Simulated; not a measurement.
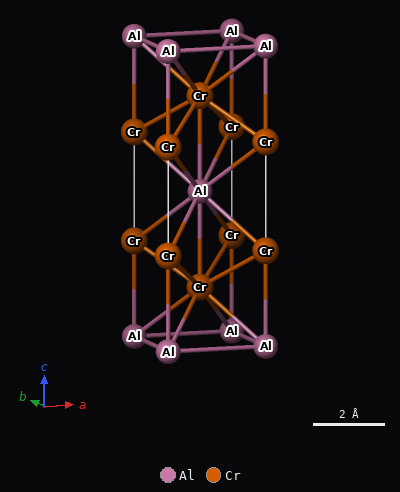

**Figure 1.** The structure as given in the input (ball-and-stick view of the cell of the calculation, seen slightly off an axis).

## Run report: AlCr₂, geometry relaxation (part 1 of 2)

AlCr₂ (I4/mmm, 6 atoms in the cell), computed with DFT PBE, scalar-relativistic, plane waves, PAW, spin-polarised.

The structure derives from a Materials Project entry. Figures and captions count atoms from 1; the log counts them from 0 in places.

The input:
```yaml
crystal:
  lattice:
    - [2.930779336, 0.0, 0.0]
    - [0.0, 2.930779336, 0.0]
    - [0.0, 0.0, 8.6256845172]
  atoms:
    - { symbol: Al, position: [0.0, 0.0, 0.0] }
    - { symbol: Cr, position: [0.0, 0.0, 0.3186585727], spin: 1.3 }
    - { symbol: Cr, position: [0.0, 0.0, 0.6813414273], spin: 1.3 }
    - { symbol: Al, position: [0.5, 0.5, 0.5] }
    - { symbol: Cr, position: [0.5, 0.5, 0.8186585844], spin: -1.3 }
    - { symbol: Cr, position: [0.5, 0.5, 1.1813414156], spin: -1.3 }
basis:
  ecutwfc: 420
  ecutrho_ratio: 4
kpoints:
  mp_grid: { grid: [14, 14, 6] }
hamiltonian:
  xc: pbe
scf:
  occupations: { method: gaussian, width: 0.05 }
output:
  forces: true
  stress: true
  eigenvalues: true
  populations: true
  efg:
    contact_densities: true
    quadrupole_moments_barn: { Cr: -0.15, Al: 0.1466 }
magnetization:
  spin_polarized: true
relax:
  f_tol: 0.01
  max_steps: 40
```

Command:
```bash
dft run input.yaml --threads 2 --pin off --max-ram 5120MiB --backend cpu --events-out ev --progress --plain --runs-dir out
```

What the program printed:
```
Warning: output.stress: scf.convergence.dr2_threshold = 1e-7 eV (the SCF's general default) is looser than the 6e-10 eV advised for a printed stress (1e-10 eV for each atom of the cell: 6). What an SCF threshold leaves in a stress goes as its square root, and in the free energy as the threshold itself, and one threshold admits the most on a small cell: of the crystals measured, under no hybrid functional and no lock of the moments, on runs that ended without the residual-converged pass, on stresses that held no estimate of that error, the worst erred by over 100 MPa in a component at 1e-7 eV an atom and by under 5 at 1e-10. Every solve of this run answers to scf.convergence.dr2_threshold, and the tensor of one is reported: a single SCF on the reported geometry and on this run's grids (its basis.xc_grid and basis.ecutrho_ratio typed), with scf.convergence.dr2_threshold at 6e-10 eV or tighter, prints it and tightens no other solve. Else set scf.convergence.dr2_threshold to 6e-10 eV or tighter. The threshold is an SCF's pass mark: one that does not reach it within its budget of iterations ends unconverged, or closes short of it on a stop that the run arms, and scf.convergence.dr2_threshold's page says what that costs each kind of run
Engine: dft, x86_64-unknown-linux-gnu
Pseudopotentials: kind: paw
Pseudopotential: Al, paw, valence charge 3, recommended cutoff 420 eV (normal), Al.paw
Pseudopotential: Cr, paw, valence charge 14, recommended cutoff 420 eV (normal), Cr.paw
Functional definition: PBE
  parameter kappa = 0.804
  parameter beta = 0.06672455060314922
  exchange = pbe_x(kappa = kappa, mu = beta*pi^2/3)
  correlation = pbe_c(beta = beta)
Crystal: 6 atoms, lattice volume = 74.090 Å³
Basis set: ecut = 420 eV, 1417 PW (Γ), exchange–correlation on 40×40×120 points (8 copies of the dense FFT grid, shifted against one another)
Bands: 41, of which v1, the nominal top of the filled ones, is band 31 counted from 1 (30 counted from 0)
Symmetry: 16 space group operations
Space group: P4/mmm (ITA 123), of the structure as read, at distance tolerance 4.2e-5 Å
Magnetic group: BNS 123.350 (UNI 1010), of the structure as read, at distance tolerance 4.2e-5 Å
k-points: 144 of 1176
Non-local potential: Al, projectors of the file, l = 0: 2, l = 1: 2, l = 2: 1
Non-local potential: Cr, projectors of the file, l = 0: 3, l = 1: 2, l = 2: 3, l = 3: 1
PAW form: soft (Blöchl's): semilocal exchange-correlation on the pseudo side does not see the compensation charge
PAW one-centre angular grid: Al, 110 points (default); XC on 64 Gauss nodes
PAW one-centre angular grid: Cr, 590 points (default); XC on 64 Gauss nodes
Initial density: superposition of atomic densities (chi_scale 0.1, normalization cell)
Starting moments: Σ|m| = 5.2 μB on 4 of 6 sites
Starting magnetic order: antiferromagnet; a translation exchanges its spin sublattices: spin-degenerate at every k-point
Initial wavefunctions: pseudopotential atomic-orbital guess
Functional: x = pbe(κ = 0.804, μ = 0.2195149727645171), c = pbe(β = 0.06672455060314922)
WARN: the translation (0.5, 0.5, 0.5) carries every atom to within crystal.symmetry.tolerance of an atom of its element with the starting moment reversed, but both spin channels are solved: site 1 translated lies 1.17e-8 (fractional; 1.01e-7 Å) from site 4 (counted from 0 in this solve's list of atoms, which can differ from the deck's where the deck declares a space group, asks for a supercell or sets defects), and one channel is solved only where every such distance is under 5.68e-14 (fractional). A two-channel solve makes about twice the Hamiltonian applications of a one-channel solve. Where the deck types every atom, coordinates typed digit for digit as the partner's plus the translation, between 0 and 1 (0.2553 and 0.7553), lie under that distance; relaxed ones, or ones converted from Cartesian, may not. crystal.symmetry.spin_inversion_symmetry: false solves both channels without this notice (see the input reference for what else it changes)
SCF iter   1: F=—  HF=-14596.017473 eV  |F-HF|=—  |Δ(HF+E_count)|=         —  Δρ=9.97e-2 (↑9.97e-2 ↓9.97e-2)  dr2=2.64e1  dr2_m=1.65e-1  M=0.000 μB ∫|m|=4.078 μB  β_m=0.30  ethr=3.10e-3  ⟨swp⟩=6.4  Hψ=45657  notcnv=0  defer=25
Mixer restart at iter 1: flushing history
preconditioner: auto → Kerker (q_TF=auto, 2.648 Å⁻¹)  [metal: Δε(μ)=0.008 eV  Ē_g=5.400 eV  σ=0.050 eV  W_gap=0.09  n_scr=26 (ndim 8)  ℏωp=23.6 eV  f_vac=0.000  D(μ)=1.71/eV (n_scr^D=4)]
spin=Collinear: Kerker preconditioning applied to the charge; magnetization (m = ρ↑ − ρ↓) channel mixes plain (no charge-response kernel on spin).
SCF iter   2: F=—  HF=-14588.760428 eV  |F-HF|=—  |Δ(HF+E_count)|=    7.26e0  Δρ=4.55e-2 (↑4.55e-2 ↓4.55e-2)  dr2=5.70e0  dr2_m=2.08e-2  M=0.000 μB ∫|m|=4.272 μB  β_m=0.41  ethr=3.10e-3  ⟨swp⟩=3.0  Hψ=26917  notcnv=0  defer=792
SCF iter   3: F=—  HF=-14586.641446 eV  |F-HF|=—  |Δ(HF+E_count)|=    2.12e0  Δρ=1.51e-2 (↑1.51e-2 ↓1.51e-2)  dr2=4.15e-1  dr2_m=7.78e-3  M=0.000 μB ∫|m|=4.395 μB  β_m=0.70  ethr=3.10e-3  ⟨swp⟩=3.3  Hψ=25166  notcnv=0  defer=756
SCF iter   4: F=—  HF=-14586.760138 eV  |F-HF|=—  |Δ(HF+E_count)|=   1.19e-1  Δρ=2.66e-3 (↑2.66e-3 ↓2.66e-3)  dr2=4.10e-2  dr2_m=4.03e-4  M=0.000 μB ∫|m|=4.419 μB  β_m=0.85  ethr=6.70e-4  ⟨swp⟩=2.9  Hψ=22109  notcnv=0  defer=714
SCF iter   5: F=—  HF=-14586.764709 eV  |F-HF|=—  |Δ(HF+E_count)|=         —  Δρ=5.56e-3 (↑5.56e-3 ↓5.56e-3)  dr2=2.69e-2  dr2_m=1.48e-2  M=0.000 μB ∫|m|=4.678 μB  β_m=0.85  ethr=6.62e-5  ⟨swp⟩=3.0  Hψ=22880  notcnv=0  defer=714
Mixer restart at iter 5: flushing history
SCF iter   6: F=—  HF=-14586.757048 eV  |F-HF|=—  |Δ(HF+E_count)|=   7.66e-3  Δρ=3.56e-3 (↑3.56e-3 ↓3.56e-3)  dr2=2.72e-2  dr2_m=7.78e-5  M=-0.000 μB ∫|m|=4.647 μB  β_m=0.70  ethr=4.33e-5  ⟨swp⟩=2.0  Hψ=22850  notcnv=0  defer=714
SCF iter   7: F=—  HF=-14586.753504 eV  |F-HF|=—  |Δ(HF+E_count)|=   3.54e-3  Δρ=1.60e-3 (↑1.60e-3 ↓1.60e-3)  dr2=4.32e-4  dr2_m=1.65e-3  M=0.000 μB ∫|m|=4.715 μB  β_m=0.85  ethr=4.33e-5  ⟨swp⟩=2.5  Hψ=22659  notcnv=0  defer=686
SCF iter   8: F=—  HF=-14586.753129 eV  |F-HF|=—  |Δ(HF+E_count)|=   3.75e-4  Δρ=4.42e-4 (↑4.38e-4 ↓4.42e-4)  dr2=6.54e-5  dr2_m=1.08e-4  M=-0.000 μB ∫|m|=4.769 μB  β_m=0.93  ethr=6.97e-7  ⟨swp⟩=2.0  Hψ=16535  notcnv=0  defer=686
SCF iter   9: F=—  HF=-14586.753141 eV  |F-HF|=—  |Δ(HF+E_count)|=   1.18e-5  Δρ=2.06e-4 (↑2.06e-4 ↓1.99e-4)  dr2=5.40e-5  dr2_m=1.21e-5  M=0.000 μB ∫|m|=4.785 μB  β_m=0.96  ethr=1.05e-7  ⟨swp⟩=2.0  Hψ=15834  notcnv=0  defer=686
SCF iter  10: F=—  HF=-14586.753134 eV  |F-HF|=—  |Δ(HF+E_count)|=   6.77e-6  Δρ=1.78e-5 (↑1.12e-5 ↓1.78e-5)  dr2=6.39e-7  dr2_m=1.92e-8  M=-0.000 μB ∫|m|=4.786 μB  β_m=0.98  ethr=8.71e-8  ⟨swp⟩=2.2  Hψ=17153  notcnv=0  defer=686
SCF iter  11: F=—  HF=-14586.753134 eV  |F-HF|=—  |Δ(HF+E_count)|=   4.79e-8  Δρ=1.66e-5 (↑1.36e-5 ↓1.66e-5)  dr2=6.15e-7  dr2_m=3.29e-9  M=0.000 μB ∫|m|=4.786 μB  β_m=0.79  ethr=1.03e-9  ⟨swp⟩=2.0  Hψ=19550  notcnv=0  defer=686
SCF iter  12: F=-14586.753134 eV  HF=-14586.753134 eV  |F-HF|=5.04e-7  |Δ(HF+E_count)|=   2.86e-8  Δρ=1.13e-5 (↑9.66e-6 ↓1.13e-5)  dr2=5.17e-7  dr2_m=6.33e-10  M=-0.000 μB ∫|m|=4.786 μB  ethr=9.92e-10  ⟨swp⟩=7.6  Hψ=39442  notcnv=0
SCF 1 converged in 12 iterations: F = -14586.753134 eV  dr2 = 5.17e-7
  greatest PAW one-centre occupation: 1.000 electrons in one spin orbital (limit 2), on the Cr atom at site 2 (counted from 0), in its partial waves of l = 0
relax step   1: F+E_penalty+E_count = -14586.75313365 eV  Δ(F+E_penalty+E_count) = +0.000e0 eV  max|allowed force component| = 7.257e-2 eV/Å  Δτ_max = 0.0000 Å  (12 SCF iters, dr2 threshold 2.50e-6 eV, accepted)
Initial density: handed on by an earlier stage of this run
Starting moments: Σ|m| = 5.2 μB on 4 of 6 sites; this step starts from the density that it was given
Initial wavefunctions: those handed on with the density
the translation (0.5, 0.5, 0.5) carries every atom to within crystal.symmetry.tolerance of an atom of its element with the starting moment reversed, but both spin channels are solved: site 1 translated lies 7.16e-6 (fractional; 6.17e-5 Å) from site 4 (counted from 0 in this solve's list of atoms, which can differ from the deck's where the deck declares a space group, asks for a supercell or sets defects), and one channel is solved only where every such distance is under 5.68e-14 (fractional). A two-channel solve makes about twice the Hamiltonian applications of a one-channel solve. Where the deck types every atom, coordinates typed digit for digit as the partner's plus the translation, between 0 and 1 (0.2553 and 0.7553), lie under that distance; relaxed ones, or ones converted from Cartesian, may not. crystal.symmetry.spin_inversion_symmetry: false solves both channels without this notice (see the input reference for what else it changes)
iter 1 solved again at ethr=1.28e-7 eV; its pass at ethr=3.10e-3 eV (dr2=7.95e-5 eV) is discarded
SCF iter   1: F=—  HF=-14586.753497 eV  |F-HF|=—  |Δ(HF+E_count)|=         —  Δρ=5.73e-4 (↑5.69e-4 ↓5.73e-4)  dr2=7.87e-5  dr2_m=1.89e-4  M=-0.000 μB ∫|m|=4.757 μB  β_m=0.65  ethr=1.28e-7  ⟨swp⟩=2.0  Hψ=33360  notcnv=0  defer=349
preconditioner: auto → none  [metal: Δε(μ)=0.051 eV  Ē_g=4.433 eV  σ=0.050 eV  W_gap=0.49  n_scr=4 (ndim 8)  ℏωp=23.6 eV  f_vac=0.000  D(μ)=1.19/eV (n_scr^D=4)]
SCF iter   2: F=—  HF=-14586.753526 eV  |F-HF|=—  |Δ(HF+E_count)|=   2.92e-5  Δρ=3.17e-4 (↑3.17e-4 ↓3.14e-4)  dr2=3.01e-6  dr2_m=6.55e-5  M=-0.000 μB ∫|m|=4.750 μB  β_m=0.65  ethr=1.27e-7  ⟨swp⟩=2.0  Hψ=18539  notcnv=0  defer=359
SCF iter   3: F=—  HF=-14586.753533 eV  |F-HF|=—  |Δ(HF+E_count)|=   6.76e-6  Δρ=1.27e-4 (↑1.06e-4 ↓1.27e-4)  dr2=3.14e-5  dr2_m=5.02e-6  M=-0.000 μB ∫|m|=4.743 μB  β_m=0.63  ethr=4.85e-9  ⟨swp⟩=2.2  Hψ=20907  notcnv=0  defer=365
SCF iter   4: F=—  HF=-14586.753546 eV  |F-HF|=—  |Δ(HF+E_count)|=   1.35e-5  Δρ=1.24e-4 (↑1.24e-4 ↓9.44e-5)  dr2=6.51e-5  dr2_m=4.91e-6  M=0.000 μB ∫|m|=4.739 μB  β_m=0.63  ethr=4.85e-9  ⟨swp⟩=2.9  Hψ=22526  notcnv=0  defer=361
SCF iter   5: F=—  HF=-14586.753542 eV  |F-HF|=—  |Δ(HF+E_count)|=   4.02e-6  Δρ=7.04e-5 (↑5.71e-5 ↓7.04e-5)  dr2=4.13e-5  dr2_m=1.14e-6  M=-0.000 μB ∫|m|=4.737 μB  β_m=0.44  ethr=4.85e-9  ⟨swp⟩=2.5  Hψ=19959  notcnv=0  defer=360
SCF iter   6: F=—  HF=-14586.753538 eV  |F-HF|=—  |Δ(HF+E_count)|=   4.69e-6  Δρ=2.46e-5 (↑2.27e-5 ↓2.46e-5)  dr2=6.57e-7  dr2_m=2.57e-7  M=-0.000 μB ∫|m|=4.736 μB  β_m=0.70  ethr=4.85e-9  ⟨swp⟩=2.4  Hψ=18747  notcnv=0  defer=360
SCF iter   7: F=—  HF=-14586.753538 eV  |F-HF|=—  |Δ(HF+E_count)|=   2.32e-7  Δρ=4.99e-6 (↑4.82e-6 ↓4.99e-6)  dr2=2.57e-8  dr2_m=1.08e-8  M=-0.000 μB ∫|m|=4.735 μB  β_m=0.82  ethr=1.06e-9  ⟨swp⟩=2.0  Hψ=15642  notcnv=0  defer=362
SCF iter   8: F=-14586.753538 eV  HF=-14586.753538 eV  |F-HF|=1.09e-8  |Δ(HF+E_count)|=   5.22e-8  Δρ=2.12e-6 (↑2.12e-6 ↓1.76e-6)  dr2=1.24e-8  dr2_m=2.84e-10  M=-0.000 μB ∫|m|=4.735 μB  ethr=4.14e-11  ⟨swp⟩=4.3  Hψ=34095  notcnv=0
SCF 2 converged in 8 iterations: F = -14586.753538 eV  dr2 = 1.24e-8
relax step   2: F+E_penalty+E_count = -14586.75353796 eV  Δ(F+E_penalty+E_count) = -4.043e-4 eV  max|allowed force component| = 1.957e-2 eV/Å  Δτ_max = 0.0022 Å  (8 SCF iters, dr2 threshold 3.29e-7 eV, accepted)
the translation (0.5, 0.5, 0.5) carries every atom to within crystal.symmetry.tolerance of an atom of its element with the starting moment reversed, but both spin channels are solved: site 2 translated lies 3.51e-6 (fractional; 3.03e-5 Å) from site 5 (counted from 0 in this solve's list of atoms, which can differ from the deck's where the deck declares a space group, asks for a supercell or sets defects), and one channel is solved only where every such distance is under 5.68e-14 (fractional). A two-channel solve makes about twice the Hamiltonian applications of a one-channel solve. Where the deck types every atom, coordinates typed digit for digit as the partner's plus the translation, between 0 and 1 (0.2553 and 0.7553), lie under that distance; relaxed ones, or ones converted from Cartesian, may not. crystal.symmetry.spin_inversion_symmetry: false solves both channels without this notice (see the input reference for what else it changes)
SCF iter   1: F=—  HF=-14586.753564 eV  |F-HF|=—  |Δ(HF+E_count)|=         —  Δρ=2.16e-4 (↑2.16e-4 ↓2.12e-4)  dr2=1.07e-5  dr2_m=2.69e-5  M=0.000 μB ∫|m|=4.724 μB  β_m=0.65  ethr=1.69e-7  ⟨swp⟩=2.0  Hψ=20750  notcnv=0  defer=1
preconditioner: auto → Resta (q_TF=auto, 2.648 Å⁻¹)  ε∞=29.4  [insulator: Δε(μ)=0.052 eV  Ē_g=4.432 eV  σ=0.050 eV  W_gap=0.50  n_scr=26 (ndim 8)  ℏωp=23.6 eV  f_vac=0.000  D(μ)=1.27/eV (n_scr^D=4)  ε∞_Penn≈29.4]
spin=Collinear: Resta preconditioning applied to the charge; magnetization (m = ρ↑ − ρ↓) channel mixes plain (no charge-response kernel on spin).
SCF iter   2: F=—  HF=-14586.753567 eV  |F-HF|=—  |Δ(HF+E_count)|=   3.41e-6  Δρ=1.23e-4 (↑1.23e-4 ↓1.21e-4)  dr2=3.73e-6  dr2_m=9.30e-6  M=0.000 μB ∫|m|=4.721 μB  β_m=0.65  ethr=1.72e-8  ⟨swp⟩=2.1  Hψ=22226  notcnv=0  defer=2
SCF iter   3: F=—  HF=-14586.753570 eV  |F-HF|=—  |Δ(HF+E_count)|=   2.46e-6  Δρ=3.15e-5 (↑3.15e-5 ↓3.11e-5)  dr2=5.43e-7  dr2_m=5.69e-7  M=0.000 μB ∫|m|=4.717 μB  β_m=0.81  ethr=6.01e-9  ⟨swp⟩=2.1  Hψ=16809  notcnv=0  defer=2
SCF iter   4: F=—  HF=-14586.753569 eV  |F-HF|=—  |Δ(HF+E_count)|=   1.53e-7  Δρ=5.99e-6 (↑5.99e-6 ↓5.98e-6)  dr2=4.37e-8  dr2_m=8.09e-9  M=0.000 μB ∫|m|=4.716 μB  β_m=0.80  ethr=8.76e-10  ⟨swp⟩=2.0  Hψ=17846  notcnv=0  defer=2
SCF iter   5: F=—  HF=-14586.753569 eV  |F-HF|=—  |Δ(HF+E_count)|=   1.15e-8  Δρ=7.18e-6 (↑6.96e-6 ↓7.18e-6)  dr2=5.80e-8  dr2_m=1.84e-8  M=0.000 μB ∫|m|=4.716 μB  β_m=0.80  ethr=7.05e-11  ⟨swp⟩=2.0  Hψ=20816  notcnv=0  defer=2
SCF iter   6: F=-14586.753569 eV  HF=-14586.753569 eV  |F-HF|=7.13e-8  |Δ(HF+E_count)|=   8.05e-8  Δρ=4.79e-6 (↑3.52e-6 ↓4.79e-6)  dr2=7.91e-8  dr2_m=1.23e-9  M=0.000 μB ∫|m|=4.716 μB  ethr=7.05e-11  ⟨swp⟩=3.9  Hψ=36324  notcnv=0
SCF 3 converged in 6 iterations: F = -14586.753569 eV  dr2 = 7.91e-8
  greatest PAW one-centre occupation: 1.000 electrons in one spin orbital (limit 2), on the Cr atom at site 5 (counted from 0), in its partial waves of l = 0
relax step   3: F+E_penalty+E_count = -14586.75356935 eV  Δ(F+E_penalty+E_count) = -3.138e-5 eV  max|allowed force component| = 2.747e-4 eV/Å  Δτ_max = 0.0008 Å  (6 SCF iters, accepted)
```

Cost: the PBE relaxation behind this (6 atoms in its input) needed 29 s on 2 threads of AMD EPYC 9R45 (Zen 5), with a peak memory of 0.99 GiB. The host was shared, and the program was a development build.
